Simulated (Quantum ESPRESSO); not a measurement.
# Band-structure run, with input and output: InSe (part 1 of 2)

- system: InSe (R3m, 4 atoms in the cell)
- method: Kohn-Sham DFT of a periodic cell, r2SCAN, SG15 PBE 1.2, no spin polarisation (Quantum ESPRESSO 7.5)

The structure derives from an entry of the Crystallography Open Database.

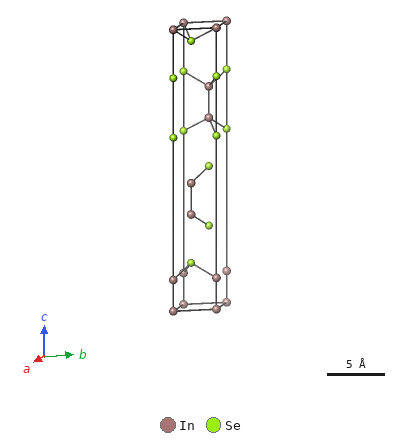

*The structure (ball-and-stick view of the cell 3 times as large as that of the calculation, set on its symmetry axes, seen slightly off an axis). An atom can appear more than once, as a periodic image.*

Near neighbours in the periodic cell (some may lie outside the picture): In has 1 In at 2.82 Å and 3 Se at 2.63 to 2.64 Å; Se has 3 In at 2.63 to 2.64 Å.

**Summary**

```json
{"quantity": "outcome", "value": "converged"}
{"quantity": "space group (tolerance 0.01 Å)", "value": "R3m (160)"}
{"quantity": "electrons treated", "value": "38"}
{"quantity": "free energy", "value": "−3341.1386 eV"}
{"quantity": "Fermi energy", "value": "6.886 eV"}
{"quantity": "gap on the k-point mesh", "value": "0.57 eV"}
{"quantity": "gap on the band path", "value": "0.57 eV"}
{"quantity": "pressure", "value": "0.56 GPa"}
{"quantity": "largest force (length of the vector)", "value": "0.418 eV/Å"}
{"quantity": "hardware", "value": "4 threads of Intel Xeon (Sapphire Rapids), 32 GiB of memory available, shared host"}
{"quantity": "wall time", "value": "20 min (CPU time 78 min)"}
{"quantity": "peak memory", "value": "0.84 GiB"}
```

**Remarks**

Further notes kept with the run: potentials made for another functional. Points of doubt noted for this run: coarse mesh; potentials made for another functional.

**The input**
```
&CONTROL
  calculation = 'scf'
  prefix = 'pwscf'
  outdir = './tmp'
  pseudo_dir = './pseudo'
  tprnfor = .true.
  tstress = .true.
  disk_io = 'low'
/
&SYSTEM
  ibrav = 0
  celldm(1) = 8
  nat = 4
  ntyp = 2
  ecutwfc = 70
  nbnd = 27
  input_dft = 'r2scan'
  occupations = 'smearing'
  smearing = 'fd'
  degauss = 0.00367493
  nosym = .true.
/
&ELECTRONS
  conv_thr = 1d-08
  electron_maxstep = 120
  mixing_beta = 0.5
/
ATOMIC_SPECIES
In   114.8180 In_ONCV_PBE-1.2.upf
Se    78.9710 Se_ONCV_PBE-1.2.upf
CELL_PARAMETERS alat
  0.4724315311564   0.2727584716917   1.9936610614802
 -0.4724315311564   0.2727584716917   1.9936610614802
  0.0000000000000  -0.5455169433835   1.9936610614802
ATOMIC_POSITIONS crystal
In     0.8886000000    0.8886000000    0.8886000000
In     0.0000000000    0.0000000000    0.0000000000
Se     0.1719000000    0.1719000000    0.1719000000
Se     0.3835000000    0.3835000000    0.3835000000
K_POINTS automatic
4 4 4 0 0 0
```

**File bands.in**
```
&CONTROL
  calculation = 'bands'
  prefix = 'pwscf'
  outdir = './tmp'
  pseudo_dir = './pseudo'
  disk_io = 'low'
  verbosity = 'high'
/
&SYSTEM
  ibrav = 0
  celldm(1) = 8
  nat = 4
  ntyp = 2
  ecutwfc = 70
  nbnd = 27
  input_dft = 'r2scan'
  occupations = 'smearing'
  smearing = 'fd'
  degauss = 0.00367493
  nosym = .true.
/
&ELECTRONS
  conv_thr = 1d-08
  electron_maxstep = 120
  mixing_beta = 0.5
  diago_full_acc = .true.
  startingwfc = 'random'
/
ATOMIC_SPECIES
In   114.8180 In_ONCV_PBE-1.2.upf
Se    78.9710 Se_ONCV_PBE-1.2.upf
CELL_PARAMETERS alat
  0.4724315311564   0.2727584716917   1.9936610614802
 -0.4724315311564   0.2727584716917   1.9936610614802
  0.0000000000000  -0.5455169433835   1.9936610614802
ATOMIC_POSITIONS crystal
In     0.8886000000    0.8886000000    0.8886000000
In     0.0000000000    0.0000000000    0.0000000000
Se     0.1719000000    0.1719000000    0.1719000000
Se     0.3835000000    0.3835000000    0.3835000000
K_POINTS crystal
60
 0.0000000000  0.0000000000  0.0000000000 1
 0.0555555556  0.0000000000  0.0000000000 1
 0.1111111111  0.0000000000  0.0000000000 1
 0.1666666667  0.0000000000  0.0000000000 1
 0.2222222222  0.0000000000  0.0000000000 1
 0.2777777778  0.0000000000  0.0000000000 1
 0.3333333333  0.0000000000  0.0000000000 1
 0.3888888889  0.0000000000  0.0000000000 1
 0.4444444444  0.0000000000  0.0000000000 1
 0.5000000000  0.0000000000  0.0000000000 1
 0.5000000000  0.0358290345 -0.0358290345 1
 0.5000000000  0.0716580690 -0.0716580690 1
 0.5000000000  0.1074871035 -0.1074871035 1
 0.5000000000  0.1433161380 -0.1433161380 1
 0.5000000000  0.1791451724 -0.1791451724 1
 0.8208548276  0.5000000000  0.1791451724 1
 0.7887693448  0.5000000000  0.2112306552 1
 0.7566838620  0.5000000000  0.2433161380 1
 0.7245983793  0.5000000000  0.2754016207 1
 0.6925128965  0.5000000000  0.3074871035 1
 0.6604274138  0.5000000000  0.3395725862 1
 0.6283419310  0.5000000000  0.3716580690 1
 0.5962564483  0.5000000000  0.4037435517 1
 0.5641709655  0.5000000000  0.4358290345 1
 0.5320854828  0.5000000000  0.4679145172 1
 0.5000000000  0.5000000000  0.5000000000 1
 0.3333333333  0.3333333333  0.3333333333 1
 0.1666666667  0.1666666667  0.1666666667 1
 0.0000000000  0.0000000000  0.0000000000 1
 0.0308702351  0.0000000000 -0.0308702351 1
 0.0617404702  0.0000000000 -0.0617404702 1
 0.0926107053  0.0000000000 -0.0926107053 1
 0.1234809404  0.0000000000 -0.1234809404 1
 0.1543511756  0.0000000000 -0.1543511756 1
 0.1852214107  0.0000000000 -0.1852214107 1
 0.2160916458  0.0000000000 -0.2160916458 1
 0.2469618809  0.0000000000 -0.2469618809 1
 0.2778321160  0.0000000000 -0.2778321160 1
 0.3087023511  0.0000000000 -0.3087023511 1
 0.3395725862  0.0000000000 -0.3395725862 1
 0.6604274138  0.3395725862  0.0000000000 1
 0.6283419310  0.3716580690  0.0000000000 1
 0.5962564483  0.4037435517  0.0000000000 1
 0.5641709655  0.4358290345  0.0000000000 1
 0.5320854828  0.4679145172  0.0000000000 1
 0.5000000000  0.5000000000  0.0000000000 1
 0.6604274138  0.6604274138  0.1791451724 1
 0.6443846724  0.6443846724  0.2112306552 1
 0.6283419310  0.6283419310  0.2433161380 1
 0.6122991896  0.6122991896  0.2754016207 1
 0.5962564483  0.5962564483  0.3074871035 1
 0.5802137069  0.5802137069  0.3395725862 1
 0.5641709655  0.5641709655  0.3716580690 1
 0.5481282241  0.5481282241  0.4037435517 1
 0.5320854828  0.5320854828  0.4358290345 1
 0.5160427414  0.5160427414  0.4679145172 1
 0.5000000000  0.5000000000  0.5000000000 1
 0.5000000000  0.0000000000  0.0000000000 1
 0.6604274138  0.1697862931  0.1697862931 1
 0.8208548276  0.3395725862  0.3395725862 1
```

Launch command:
```bash
OMP_NUM_THREADS=1 mpirun -n 4 pw.x -nk 2 -in pw.in > pw.out
OMP_NUM_THREADS=1 mpirun -n 4 pw.x -nk 4 -in bands.in > bands.out
```

**The program's output**
```
This program is part of the open-source Quantum ESPRESSO suite
     for quantum simulation of materials; please cite
         "P. Giannozzi et al., J. Phys.:Condens. Matter 21 395502 (2009);
         "P. Giannozzi et al., J. Phys.:Condens. Matter 29 465901 (2017);
         "P. Giannozzi et al., J. Chem. Phys. 152 154105 (2020);
          URL
     in publications or presentations arising from this work. More details at

     IMPORTANT: XC functional enforced from input :
     Exchange-correlation= R2SCAN
                           (   0   0   0   0   0 497 498)
     Any further DFT definition will be discarded
     Please, verify this is what you really want

     K-points division:     npool     =       2
     Subspace diagonalization in iterative solution of the eigenvalue problem:
     a serial algorithm will be used

     --------------------
     sticks:   dense  smooth     PW     G-vecs:    dense   smooth      PW
     Min        1356    1356    394                31176    31176    4973
     Max        1357    1357    395                31177    31177    4974
     Sum        2713    2713    789                62353    62353    9947

     Using Slab Decomposition

     bravais-lattice index     =            0
     lattice parameter (alat)  =       8.0000  a.u.
     unit-cell volume          =     789.2047 (a.u.)^3
     number of atoms/cell      =            4
     number of atomic types    =            2
     number of electrons       =        38.00
     number of Kohn-Sham states=           27
     kinetic-energy cutoff     =      70.0000  Ry
     charge density cutoff     =     280.0000  Ry
     scf convergence threshold =      1.0E-08
     mixing beta               =       0.5000
     number of iterations used =            8  plain     mixing
     Exchange-correlation= R2SCAN
                           (   0   0   0   0   0 497 498)

     celldm(1)=   8.000000  celldm(2)=   0.000000  celldm(3)=   0.000000
     celldm(4)=   0.000000  celldm(5)=   0.000000  celldm(6)=   0.000000

     crystal axes: (cart. coord. in units of alat)
               a(1) = (   0.472432   0.272758   1.993661 )
               a(2) = (  -0.472432   0.272758   1.993661 )
               a(3) = (   0.000000  -0.545517   1.993661 )

     reciprocal axes: (cart. coord. in units 2 pi/alat)
               b(1) = (  1.058354  0.611041  0.167197 )
               b(2) = ( -1.058354  0.611041  0.167197 )
               b(3) = ( -0.000000 -1.222082  0.167197 )

     PseudoPot. # 1 for In read from file:
     In_ONCV_PBE-1.2.upf
     Pseudo is Norm-conserving, Zval = 13.0
     Generated using ONCVPSP code by D. R. Hamann
     Using radial grid of  602 points,  6 beta functions with:
                l(1) =   0
                l(2) =   0
                l(3) =   1
                l(4) =   1
                l(5) =   2
                l(6) =   2

     PseudoPot. # 2 for Se read from file:
     Se_ONCV_PBE-1.2.upf
     Pseudo is Norm-conserving, Zval =  6.0
     Generated using ONCVPSP code by D. R. Hamann
     Using radial grid of  602 points,  6 beta functions with:
                l(1) =   0
                l(2) =   0
                l(3) =   1
                l(4) =   1
                l(5) =   2
                l(6) =   2

     atomic species   valence    mass     pseudopotential
     In               13.00   114.81800     In( 1.00)
     Se                6.00    78.97100     Se( 1.00)

     No symmetry found

   Cartesian axes

     site n.     atom                  positions (alat units)
         1        In     tau(   1) = (  -0.0000000  -0.0000000   5.3147017  )
         2        In     tau(   2) = (   0.0000000   0.0000000   0.0000000  )
         3        Se     tau(   3) = (   0.0000000  -0.0000000   1.0281310  )
         4        Se     tau(   4) = (   0.0000000  -0.0000000   2.2937071  )

     number of k points=    36  Fermi-Dirac smearing, width (Ry)=  0.0037
                       cart. coord. in units 2pi/alat
        k(    1) = (   0.0000000   0.0000000   0.0000000), wk =   0.0312500
        k(    2) = (  -0.0000000  -0.3055206   0.0417991), wk =   0.0625000
        k(    3) = (   0.0000000   0.6110412  -0.0835983), wk =   0.0312500
        k(    4) = (  -0.2645886   0.1527603   0.0417991), wk =   0.0625000
        k(    5) = (  -0.2645886  -0.1527603   0.0835983), wk =   0.0625000
        k(    6) = (  -0.2645886   0.7638015  -0.0417991), wk =   0.0625000
        k(    7) = (  -0.2645886   0.4582809   0.0000000), wk =   0.0625000
        k(    8) = (   0.5291772  -0.3055206  -0.0835983), wk =   0.0312500
        k(    9) = (   0.5291772  -0.6110412  -0.0417991), wk =   0.0625000
        k(   10) = (   0.5291772   0.3055206  -0.1671966), wk =   0.0312500
        k(   11) = (   0.2645886   0.1527603   0.0417991), wk =   0.0625000
        k(   12) = (   0.2645886  -0.1527603   0.0835983), wk =   0.0625000
        k(   13) = (   0.2645886   0.7638015  -0.0417991), wk =   0.0625000
        k(   14) = (   0.2645886   0.4582809   0.0000000), wk =   0.0625000
        k(   15) = (   0.0000000   0.3055206   0.0835983), wk =   0.0625000
        k(   16) = (  -0.0000000   0.0000000   0.1253974), wk =   0.0625000
        k(   17) = (   0.0000000   0.9165618   0.0000000), wk =   0.0625000
        k(   18) = (   0.0000000   0.6110412   0.0417991), wk =   0.0625000
        k(   19) = (   0.7937658  -0.1527603  -0.0417991), wk =   0.0625000
        k(   20) = (   0.7937658  -0.4582809  -0.0000000), wk =   0.0625000
        k(   21) = (   0.7937658   0.4582809  -0.1253974), wk =   0.0625000
        k(   22) = (   0.7937658   0.1527603  -0.0835983), wk =   0.0625000
        k(   23) = (   0.5291772   0.0000000   0.0000000), wk =   0.0625000
        k(   24) = (   0.5291772  -0.3055206   0.0417991), wk =   0.0625000
        k(   25) = (   0.5291772   0.6110412  -0.0835983), wk =   0.0625000
        k(   26) = (   0.5291772   0.3055206  -0.0417991), wk =   0.0625000
        k(   27) = (  -0.5291772  -0.3055206  -0.0835983), wk =   0.0312500
        k(   28) = (  -0.5291772  -0.6110412  -0.0417991), wk =   0.0625000
        k(   29) = (  -0.5291772   0.3055206  -0.1671966), wk =   0.0312500
        k(   30) = (  -0.7937658  -0.1527603  -0.0417991), wk =   0.0625000
        k(   31) = (  -0.7937658  -0.4582809  -0.0000000), wk =   0.0625000
        k(   32) = (  -0.7937658   0.4582809  -0.1253974), wk =   0.0625000
        k(   33) = (  -0.7937658   0.1527603  -0.0835983), wk =   0.0625000
        k(   34) = (   0.0000000  -0.6110412  -0.1671966), wk =   0.0312500
        k(   35) = (  -0.0000000  -0.9165618  -0.1253974), wk =   0.0625000
        k(   36) = (   0.0000000   0.0000000  -0.2507949), wk =   0.0312500

     Dense  grid:    62353 G-vectors     FFT dimensions: (  90,  90,  90)

     WARNING: libxc functional with ID  497 depends
      on external parameters: check the user_guide of
      QE if you need to modify them or to check their
      default values.

     WARNING: libxc functional with ID  498 depends
      on external parameters: check the user_guide of
      QE if you need to modify them or to check their
      default values.

     Initial potential from superposition of free atoms

     starting charge      37.7550, renormalised to      38.0000
     Starting wfcs are random

     Self-consistent Calculation

     iteration #  1     ecut=    70.00 Ry     beta= 0.50
     Davidson diagonalization with overlap
     ethr =  1.00E-02,  avg # of iterations = 10.9

     total energy              =    -245.25893421 Ry
     estimated scf accuracy    <      36.50531390 Ry

     iteration #  2     ecut=    70.00 Ry     beta= 0.50
     Davidson diagonalization with overlap
     ethr =  1.00E-02,  avg # of iterations =  1.0

     total energy              =    -245.45695194 Ry
     estimated scf accuracy    <      12.65672186 Ry

     iteration #  3     ecut=    70.00 Ry     beta= 0.50
     Davidson diagonalization with overlap
     ethr =  1.00E-02,  avg # of iterations =  1.9

     total energy              =    -245.21126004 Ry
     estimated scf accuracy    <       2.35531042 Ry

     iteration #  4     ecut=    70.00 Ry     beta= 0.50
     Davidson diagonalization with overlap
     ethr =  6.20E-03,  avg # of iterations =  1.8

     total energy              =    -245.56539783 Ry
     estimated scf accuracy    <       0.07109734 Ry

     iteration #  5     ecut=    70.00 Ry     beta= 0.50
     Davidson diagonalization with overlap
     ethr =  1.87E-04,  avg # of iterations =  4.8

     total energy              =    -245.56891718 Ry
     estimated scf accuracy    <       0.00083107 Ry

     iteration #  6     ecut=    70.00 Ry     beta= 0.50
     Davidson diagonalization with overlap
     ethr =  2.19E-06,  avg # of iterations =  6.7

     total energy              =    -245.56914738 Ry
     estimated scf accuracy    <       0.00033195 Ry

     iteration #  7     ecut=    70.00 Ry     beta= 0.50
     Davidson diagonalization with overlap
     ethr =  8.74E-07,  avg # of iterations =  1.0

     total energy              =    -245.56915308 Ry
     estimated scf accuracy    <       0.00001503 Ry

     iteration #  8     ecut=    70.00 Ry     beta= 0.50
     Davidson diagonalization with overlap
     ethr =  3.95E-08,  avg # of iterations =  3.0

     total energy              =    -245.56915561 Ry
     estimated scf accuracy    <       0.00000203 Ry

     iteration #  9     ecut=    70.00 Ry     beta= 0.50
     Davidson diagonalization with overlap
     ethr =  5.35E-09,  avg # of iterations =  2.2

     total energy              =    -245.56915590 Ry
     estimated scf accuracy    <       0.00000035 Ry

     iteration # 10     ecut=    70.00 Ry     beta= 0.50
     Davidson diagonalization with overlap
     ethr =  9.22E-10,  avg # of iterations =  2.2

     total energy              =    -245.56915593 Ry
     estimated scf accuracy    <       0.00000004 Ry

     iteration # 11     ecut=    70.00 Ry     beta= 0.50
     Davidson diagonalization with overlap
     ethr =  1.05E-10,  avg # of iterations =  2.6

     total energy              =    -245.56915593 Ry
     estimated scf accuracy    <       0.00000002 Ry

     iteration # 12     ecut=    70.00 Ry     beta= 0.50
     Davidson diagonalization with overlap
     ethr =  5.53E-11,  avg # of iterations =  1.1

     End of self-consistent calculation

          k = 0.0000 0.0000 0.0000 (  7747 PWs)   bands (ev):
```
